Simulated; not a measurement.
## Nudged elastic band, with input and output: Zn7Se8 (charge −2) (part 2 of 2)

Zn7Se8 (defect cell, 15 atoms in the cell, total charge −2); DFT PBEsol, scalar-relativistic, plane waves, PAW, no spin polarisation; cutoff 420 eV, 2×2×2 k-mesh, Gaussian smearing of 0.02 eV. The structure derives from a Materials Project entry. It belongs to a series of runs on one base structure; here: climbing-image band for the jump of Zn by 3.98 A.

Geometry of the input (Å; fractional positions):
```
0.0000  5.6332  -5.6332
5.6332  5.6332  0.0000
5.6332  0.0000  -5.6332
Zn 0.4864  0.5136  -0.0136
Zn 1.0136  0.5136  -0.0136
Zn 1.0136  -0.0136  -0.0136
Zn 0.4864  0.5136  0.5136
Zn 0.4864  -0.0136  0.5136
Zn 1.0000  0.5000  0.5000
Zn 1.0136  -0.0136  0.5136
Se 0.3780  0.3740  0.3740
Se 0.3822  0.8822  0.3534
Se 0.8740  0.3740  0.3740
Se 0.8740  0.8780  0.3740
Se 0.3822  0.3534  0.8822
Se 0.3822  0.8822  0.8822
Se 0.8740  0.3740  0.8780
Se 0.8534  0.8822  0.8822
```

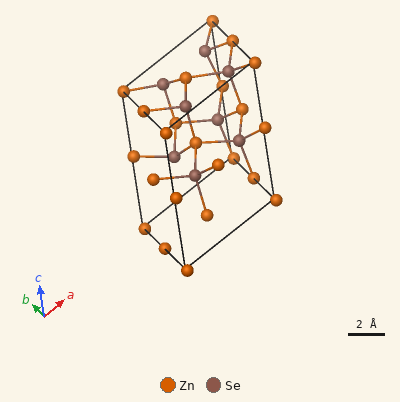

**Figure 1.** The structure as given in the input (ball-and-stick view of the cell of the calculation, seen slightly off an axis).

### Output, continued
```
--- Forces (eV/Å), atoms counted from 1 ---
  atom   1  Zn     0.00000345     0.00000528     0.02658651
  atom   2  Zn     0.00012358    -0.00006021     0.00492017
  atom   3  Zn    -0.00021850     0.00014305    -0.01475350
  atom   4  Zn    -0.00006026     0.00012209     0.00492280
  atom   5  Zn     0.00014656    -0.00022238    -0.01475443
  atom   6  Zn    -0.01148945    -0.01148642     0.00748377
  atom   7  Zn     0.01147529     0.01147754     0.00732645
  atom   8  Se     0.00444833     0.01099952    -0.00172003
  atom   9  Se    -0.01103156    -0.00450668    -0.00169826
  atom  10  Se     0.00001099     0.00001244    -0.01538973
  atom  11  Se    -0.00003322    -0.00003084     0.01078950
  atom  12  Se     0.00007506     0.00007387    -0.01741803
  atom  13  Se     0.00005447     0.00005806     0.00705675
  atom  14  Se     0.01099980     0.00444552    -0.00171889
  atom  15  Se    -0.00450535    -0.01103143    -0.00170054
  max |Σ_I F_I| component: 6.75e-5 eV/Å
--- Band table (eV; the first three rows and the last of 8) ---
  k-point 0: bands = ["-40.8784", "-40.8770", "-40.8732", "-40.8521", "-40.8491", "-40.6871", "-40.6857", "-40.6752", "-40.6643", "-40.6630", "-40.6160", "-40.6159", "-40.6153", "-40.6152", "-40.6135", "-40.6134", "-40.6130", "-40.6130", "-40.5797", "-40.5796", "-40.5793", "-40.5791", "-40.5573", "-40.5571", "-40.5570", "-40.5568", "-40.5521", "-40.5520", "-40.5517", "-40.5516", "-40.2317", "-40.2313", "-40.1221", "-40.1097", "-40.0826", "-39.7497", "-39.7434", "-39.6898", "-39.6730", "-39.6631", "-6.9913", "-6.2784", "-6.1676", "-6.0769", "-6.0333", "-5.7699", "-5.6816", "-5.1570", "-0.5614", "-0.5605", "-0.5154", "-0.4851", "-0.4511", "-0.4427", "-0.4363", "-0.4174", "-0.4033", "-0.3990", "-0.3919", "-0.3650", "-0.3472", "-0.3316", "-0.2673", "-0.2308", "-0.2235", "-0.2208", "-0.1997", "-0.1972", "-0.1697", "-0.1571", "-0.1442", "-0.1242", "-0.1035", "-0.0722", "-0.0227", "0.0235", "0.0422", "0.0932", "0.0964", "0.1032", "0.1097", "0.1411", "0.1669", "0.6402", "1.0123", "1.0298", "1.1359", "1.3551", "1.8593", "2.9383", "3.9046", "4.0649", "4.2010", "4.3067", "4.3738", "4.6712", "5.0887", "5.3670", "5.3985", "5.5119", "5.5225", "5.7075", "5.7902", "6.2151", "6.2182", "6.2390", "6.7539", "6.9864", "8.2125", "8.3722", "8.4969", "8.7987", "9.0638", "9.2145", "9.4743", "9.5804", "10.9441", "11.0115", "11.7216", "11.9021", "12.1156", "12.2706", "12.3487", "12.6463", "12.6747", "13.0109", "13.1330", "13.4218", "13.6291"]
  k-point 1: bands = ["-40.8784", "-40.8770", "-40.8732", "-40.8521", "-40.8491", "-40.6871", "-40.6857", "-40.6752", "-40.6643", "-40.6630", "-40.6160", "-40.6159", "-40.6153", "-40.6152", "-40.6135", "-40.6134", "-40.6130", "-40.6130", "-40.5797", "-40.5796", "-40.5792", "-40.5791", "-40.5573", "-40.5572", "-40.5569", "-40.5568", "-40.5521", "-40.5520", "-40.5517", "-40.5516", "-40.2317", "-40.2313", "-40.1221", "-40.1097", "-40.0826", "-39.7497", "-39.7434", "-39.6898", "-39.6730", "-39.6631", "-6.7515", "-6.4540", "-6.2508", "-6.0681", "-5.9169", "-5.9023", "-5.7405", "-5.2068", "-0.5635", "-0.5314", "-0.4993", "-0.4937", "-0.4879", "-0.4513", "-0.4465", "-0.4174", "-0.3997", "-0.3871", "-0.3793", "-0.3675", "-0.3581", "-0.3148", "-0.2994", "-0.2885", "-0.2553", "-0.2483", "-0.2297", "-0.2217", "-0.2181", "-0.1631", "-0.1586", "-0.1479", "-0.1023", "-0.0754", "-0.0451", "0.0244", "0.0328", "0.0611", "0.0619", "0.0951", "0.1348", "0.1349", "0.1694", "1.0911", "1.3882", "1.4725", "1.5416", "2.1682", "2.9757", "2.9983", "3.5437", "3.5492", "3.6497", "3.8329", "3.9107", "4.2474", "4.2702", "4.5425", "4.5928", "4.7766", "4.9781", "5.0367", "5.6769", "5.6829", "5.8644", "5.9743", "6.7840", "8.1551", "8.7001", "9.3782", "9.4559", "9.7343", "9.8907", "10.8465", "11.1298", "11.2242", "11.4337", "11.5901", "11.8809", "12.3124", "12.3602", "12.3820", "12.4803", "12.6566", "12.9036", "13.3300", "13.4393", "13.5443", "13.5725"]
  k-point 2: bands = ["-40.8784", "-40.8770", "-40.8732", "-40.8521", "-40.8491", "-40.6871", "-40.6857", "-40.6752", "-40.6643", "-40.6630", "-40.6160", "-40.6158", "-40.6153", "-40.6152", "-40.6135", "-40.6134", "-40.6131", "-40.6130", "-40.5797", "-40.5796", "-40.5793", "-40.5791", "-40.5573", "-40.5571", "-40.5570", "-40.5568", "-40.5521", "-40.5520", "-40.5517", "-40.5516", "-40.2317", "-40.2313", "-40.1221", "-40.1097", "-40.0826", "-39.7497", "-39.7434", "-39.6898", "-39.6730", "-39.6631", "-6.7015", "-6.5275", "-6.1794", "-6.0898", "-6.0238", "-5.8731", "-5.7078", "-5.1873", "-0.5772", "-0.5363", "-0.5254", "-0.4847", "-0.4566", "-0.4481", "-0.4306", "-0.4173", "-0.4034", "-0.4005", "-0.3763", "-0.3571", "-0.3396", "-0.3128", "-0.2863", "-0.2835", "-0.2608", "-0.2340", "-0.2214", "-0.2089", "-0.1920", "-0.1727", "-0.1608", "-0.1417", "-0.0930", "-0.0898", "-0.0548", "0.0205", "0.0412", "0.0429", "0.0756", "0.0878", "0.1199", "0.1228", "0.1307", "1.1916", "1.5254", "1.5321", "1.7656", "1.7744", "2.4718", "2.9937", "3.2979", "3.3258", "3.6483", "3.8017", "3.9960", "4.1841", "4.6543", "4.8001", "4.8561", "4.8740", "5.1028", "5.1540", "5.3549", "5.8456", "6.0472", "6.0975", "6.4763", "8.2700", "8.9692", "9.1942", "9.6083", "9.9269", "9.9440", "9.9756", "10.5939", "10.9836", "11.4666", "11.5491", "11.9011", "12.1094", "12.2339", "12.4131", "12.6507", "12.8992", "12.9529", "12.9631", "13.2843", "13.5859", "13.6711"]
  k-point 7: bands = ["-40.8784", "-40.8770", "-40.8732", "-40.8521", "-40.8491", "-40.6871", "-40.6857", "-40.6752", "-40.6643", "-40.6630", "-40.6160", "-40.6158", "-40.6153", "-40.6152", "-40.6135", "-40.6134", "-40.6131", "-40.6130", "-40.5797", "-40.5796", "-40.5793", "-40.5791", "-40.5573", "-40.5571", "-40.5570", "-40.5568", "-40.5521", "-40.5520", "-40.5517", "-40.5516", "-40.2317", "-40.2313", "-40.1221", "-40.1097", "-40.0826", "-39.7497", "-39.7434", "-39.6898", "-39.6730", "-39.6631", "-6.7015", "-6.5274", "-6.1796", "-6.0898", "-6.0237", "-5.8731", "-5.7078", "-5.1873", "-0.5771", "-0.5363", "-0.5255", "-0.4847", "-0.4566", "-0.4481", "-0.4306", "-0.4172", "-0.4034", "-0.4004", "-0.3764", "-0.3572", "-0.3397", "-0.3128", "-0.2862", "-0.2835", "-0.2608", "-0.2341", "-0.2214", "-0.2089", "-0.1920", "-0.1728", "-0.1609", "-0.1417", "-0.0930", "-0.0898", "-0.0548", "0.0205", "0.0412", "0.0429", "0.0756", "0.0878", "0.1199", "0.1228", "0.1307", "1.1918", "1.5253", "1.5320", "1.7652", "1.7744", "2.4717", "2.9941", "3.2981", "3.3261", "3.6484", "3.8018", "3.9957", "4.1844", "4.6542", "4.8000", "4.8564", "4.8739", "5.1030", "5.1543", "5.3544", "5.8455", "6.0468", "6.0976", "6.4763", "8.2704", "8.9692", "9.1942", "9.6082", "9.9266", "9.9435", "9.9753", "10.5936", "10.9835", "11.4675", "11.5494", "11.9015", "12.1097", "12.2343", "12.4128", "12.6506", "12.8990", "12.9527", "12.9626", "13.2842", "13.5857", "13.6716"]
this run last wrote the band of iteration 11 to [file]
--- NEB band (5 images, 11 band iterations, 330 SCF iterations) ---
  forward barrier  = 1.482336 eV
  backward barrier = 1.482336 eV
  lagrangian_above_aufbau_ev (what the smearing adds, to first order; not taken off the barriers): saddle image -0.000000 eV, end points +0.000000 and +0.000000 eV
  climbing image's point = of an order that was not read
  energies are F+E_penalty+E_count in eV, relative to image 0
  image     s (Å)  Δ vs image 0  max|band force component| (eV/Å)
      0    0.0000      0.000000                                 —
      1    1.2404      0.741080                          9.121e-3
  *   2    2.4809      1.482336                          2.659e-2
      3    3.7208      0.740676                          9.111e-3
      4    4.9607     -0.000000                                 —
  climbing-image geometry (image 2):
  cell:  # Å, volume = 357.5250 Å³
    - [0.0, 5.6332473971, -5.6332473971]
    - [5.6332473971, 5.6332473971, 0.0]
    - [5.6332473971, 0.0, -5.6332473971]
  atoms:
    - { symbol: Zn, position: [0.5450956983038657, 0.20482893772787264, 0.04509617113124659] }
    - { symbol: Zn, position: [0.9641791004572525, 0.524830672865065, -0.013844691115712071] }
    - { symbol: Zn, position: [1.0483133109115053, -0.018169375864699244, -0.011917008170047039] }
    - { symbol: Zn, position: [0.4861555985673589, 0.5248306033045016, 0.46417902160417257] }
    - { symbol: Zn, position: [0.4880832965489511, -0.018169401140052388, 0.548313270648645] }
    - { symbol: Zn, position: [1.0056145930619962, 0.48713201344939094, 0.5056147368794877] }
    - { symbol: Zn, position: [1.005594120734537, 0.001699720432988605, 0.5055942095167361] }
    - { symbol: Se, position: [0.38262300061776633, 0.35656553204965497, 0.3533440436686137] }
    - { symbol: Se, position: [0.3826179068253222, 0.9074661177692693, 0.3533814958067401] }
    - { symbol: Se, position: [0.864549471885327, 0.3854722869278656, 0.36454930257192] }
    - { symbol: Se, position: [0.8826798166855007, 0.8673366490448853, 0.3826797855848122] }
    - { symbol: Se, position: [0.3326877000171646, 0.4172384994971785, 0.8326875904029909] }
    - { symbol: Se, position: [0.4050810693420046, 0.8449060578563485, 0.9050811570288158] }
    - { symbol: Se, position: [0.8533440079325693, 0.35656552691790766, 0.882623023136862] }
    - { symbol: Se, position: [0.8533813082588784, 0.9074661593118232, 0.8826178914547154] }
```

### The last band as extended XYZ (Å, eV, eV/Å)
```
15
Lattice="0.0000 5.6332 -5.6332 5.6332 5.6332 0.0000 5.6332 0.0000 -5.6332" Properties=species:S:1:pos:R:3:forces:R:3 image=0 energy=-66354.71701
Zn    2.8166    5.6332   -2.6637    0.0000   0.0000  -0.0004
Zn    2.8166    8.6028   -5.6332    0.0000  -0.0004   0.0000
Zn   -0.1529    5.6332   -5.6332    0.0004   0.0000   0.0000
Zn    5.7862    5.6332   -5.6332   -0.0004   0.0000   0.0000
Zn    2.8166    2.6637   -5.6332    0.0000   0.0004   0.0000
Zn    5.6332    8.4499   -8.4499    0.0000   0.0000   0.0000
Zn    2.8166    5.6332   -8.6028    0.0000   0.0000   0.0004
Se    4.2135    4.2363   -4.2363    0.0011  -0.0011   0.0011
Se    6.9605    7.1226   -4.1439   -0.0004   0.0004   0.0004
Se    4.2135    7.0302   -7.0302    0.0011   0.0011  -0.0011
Se    7.0530    9.8696   -7.0302   -0.0011  -0.0011  -0.0011
Se    6.9605    4.1439   -7.1226   -0.0004  -0.0004  -0.0004
Se    9.9392    7.1226   -7.1226    0.0004   0.0004  -0.0004
Se    7.0530    7.0302   -9.8696   -0.0011   0.0011   0.0011
Se    9.9392    9.7772   -9.7772    0.0004  -0.0004   0.0004
15
Lattice="0.0000 5.6332 -5.6332 5.6332 5.6332 0.0000 5.6332 0.0000 -5.6332" Properties=species:S:1:pos:R:3:forces:R:3 image=1 energy=-66353.97593
Zn    2.1878    5.0044   -2.9522    0.7361   0.7361   0.3808
Zn    2.9302    8.5293   -5.4109    0.0045   0.0985  -0.0518
Zn   -0.2149    5.7328   -5.8297   -0.0873  -0.1184   0.0079
Zn    5.7126    5.7468   -5.4109    0.0985   0.0045  -0.0518
Zn    2.9162    2.6017   -5.8297   -0.1184  -0.0873   0.0079
Zn    5.6253    8.4419   -8.4452   -0.0200  -0.0200   0.0689
Zn    2.8732    5.6899   -8.5816   -0.0258  -0.0258  -0.0693
Se    4.1081    4.1511   -4.2338    0.0627  -0.0583  -0.0901
Se    7.0844    7.2542   -4.1256   -0.0695  -0.0633   0.0193
Se    4.2442    7.0609   -6.9351   -0.0254  -0.0254  -0.0205
Se    7.0763    9.8929   -7.1116   -0.0139  -0.0139   0.0249
Se    6.8407    4.0241   -6.6980   -0.2485  -0.2485  -0.1379
Se    9.7386    6.9219   -7.3917   -0.1715  -0.1715  -0.0174
Se    6.9677    6.9247   -9.8670   -0.0583   0.0627  -0.0901
Se   10.0709    9.9011   -9.7588   -0.0633  -0.0695   0.0193
15
Lattice="0.0000 5.6332 -5.6332 5.6332 5.6332 0.0000 5.6332 0.0000 -5.6332" Properties=species:S:1:pos:R:3:forces:R:3 image=2 energy=-66353.23468
Zn    1.4079    4.2245   -3.3247    0.0000   0.0000   0.0266
Zn    2.8785    8.3880   -5.3535    0.0001  -0.0001   0.0049
Zn   -0.1695    5.8031   -5.8383   -0.0002   0.0001  -0.0148
Zn    5.5713    5.6951   -5.3535   -0.0001   0.0001   0.0049
Zn    2.9864    2.6471   -5.8383    0.0001  -0.0002  -0.0148
Zn    5.5924    8.4090   -8.5131   -0.0115  -0.0115   0.0075
Zn    2.8577    5.6743   -8.5129    0.0115   0.0115   0.0073
Se    3.9991    4.1640   -4.1459    0.0044   0.0110  -0.0017
Se    7.1027    7.2674   -4.1461   -0.0110  -0.0045  -0.0017
Se    4.2251    7.0417   -6.9238    0.0000   0.0000  -0.0154
Se    7.0417    9.8583   -7.1281    0.0000   0.0000   0.0108
Se    7.0411    4.2245   -6.5648    0.0001   0.0001  -0.0174
Se    9.8581    7.0415   -7.3805    0.0001   0.0001   0.0071
Se    6.9807    6.8157   -9.7791    0.0110   0.0044  -0.0017
Se   10.0840    9.9193   -9.7793   -0.0045  -0.0110  -0.0017
15
Lattice="0.0000 5.6332 -5.6332 5.6332 5.6332 0.0000 5.6332 0.0000 -5.6332" Properties=species:S:1:pos:R:3:forces:R:3 image=3 energy=-66353.97634
Zn    0.6285    3.4451   -2.9523   -0.7362  -0.7362   0.3809
Zn    2.7373    8.3363   -5.4109   -0.0985  -0.0045  -0.0518
Zn   -0.0994    5.8483   -5.8297    0.1182   0.0872   0.0079
Zn    5.5197    5.5539   -5.4109   -0.0045  -0.0985  -0.0518
Zn    3.0317    2.7172   -5.8297    0.0872   0.1182   0.0079
Zn    5.5768    8.3934   -8.5816    0.0257   0.0257  -0.0691
Zn    2.8247    5.6413   -8.4452    0.0199   0.0199   0.0688
Se    4.0122    4.1822   -4.1255    0.0634   0.0694   0.0192
Se    7.1155    7.1583   -4.2339    0.0583  -0.0629  -0.0902
Se    4.2058    7.0224   -6.9351    0.0253   0.0253  -0.0205
Se    7.0069    9.8236   -7.1116    0.0139   0.0139   0.0249
Se    7.2419    4.4253   -6.6980    0.2492   0.2492  -0.1379
Se    9.9777    7.1610   -7.3917    0.1716   0.1716  -0.0173
Se    6.9988    6.8289   -9.7587    0.0694   0.0634   0.0192
Se    9.9750    9.9321   -9.8671   -0.0629   0.0583  -0.0902
15
Lattice="0.0000 5.6332 -5.6332 5.6332 5.6332 0.0000 5.6332 0.0000 -5.6332" Properties=species:S:1:pos:R:3:forces:R:3 image=4 energy=-66354.71701
Zn    0.0000    2.8166   -2.6637    0.0000   0.0000  -0.0004
Zn    2.6637    8.4499   -5.6332    0.0004   0.0000   0.0000
Zn    0.0000    5.7862   -5.6332    0.0000  -0.0004   0.0000
Zn    5.6332    5.4803   -5.6332    0.0000   0.0004   0.0000
Zn    2.9696    2.8166   -5.6332   -0.0004   0.0000   0.0000
Zn    5.6332    8.4499   -8.6028    0.0000   0.0000   0.0004
Zn    2.8166    5.6332   -8.4499    0.0000   0.0000   0.0000
Se    4.1439    4.3060   -4.1439   -0.0004   0.0004   0.0004
Se    7.0302    7.0530   -4.2363    0.0011  -0.0011   0.0011
Se    4.2363    7.0530   -7.0302   -0.0011  -0.0011  -0.0011
Se    7.0302    9.8468   -7.0302    0.0011   0.0011  -0.0011
Se    7.1226    4.3060   -7.1226    0.0004   0.0004  -0.0004
Se    9.7772    6.9605   -7.1226   -0.0004  -0.0004  -0.0004
Se    7.1226    6.9605   -9.7772    0.0004  -0.0004   0.0004
Se    9.8696    9.8468   -9.8696   -0.0011   0.0011   0.0011
```

The PBEsol path search behind this (15 atoms in its input) needed 4.5 min (wall time) on 4 threads of Arm Neoverse V2, with a peak memory of 1.9 GiB. The command was `dft run input.yaml --threads 4 --pin off --max-ram 10240MiB --backend cpu --events-out ev --progress --plain --runs-dir out`. The host was shared, and the program was a development build.
